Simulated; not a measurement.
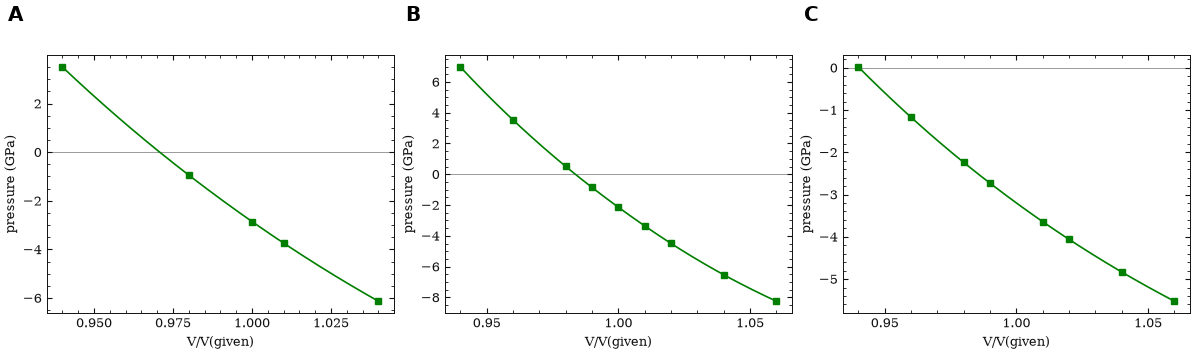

Each panel shows the pressure against V/V(given) for one of these solids: Mg₂Si, Fm-3m (No. 225), 21.7 Å³/atom; Sn₂Ir, Fm-3m (No. 225), 21.2 Å³/atom; SnO, P4/nmm (No. 129), 17.5 Å³/atom.

Method: periodic Kohn-Sham DFT of a crystal at fixed atoms, scaled to the stated factor times the given cell; pressure positive in compression, energy less spherical unpolarised free atoms. Level: LDA.

Which panel belongs to which solid?

A is SnO (pressure from −6.131 GPa to 3.504 GPa); B is Sn₂Ir (pressure from −8.2 GPa to 7.0 GPa); C is Mg₂Si (pressure from −5.524 GPa to 0.018 GPa).

For Mg₂Si, limits of the calculation: small gap, it may come from the mesh.

For Sn₂Ir, limits of the calculation: no spin-orbit coupling on heavy atoms.

For SnO, limits of the calculation: field gradient without spin-orbit coupling on heavy atoms; small gap, it may come from the mesh; the atomic fractions, and in a volume scan the shape, are frozen while scaling, which makes layered, chain and framework solids too stiff.

Run times: 22 timed runs behind this (inputs of 3 to 4 atoms) took 3.3 to 40 s of wall time each (median 15 s), on one thread of Arm Neoverse V1 or Arm Neoverse V2. The hosts were shared, and the program was a development build.
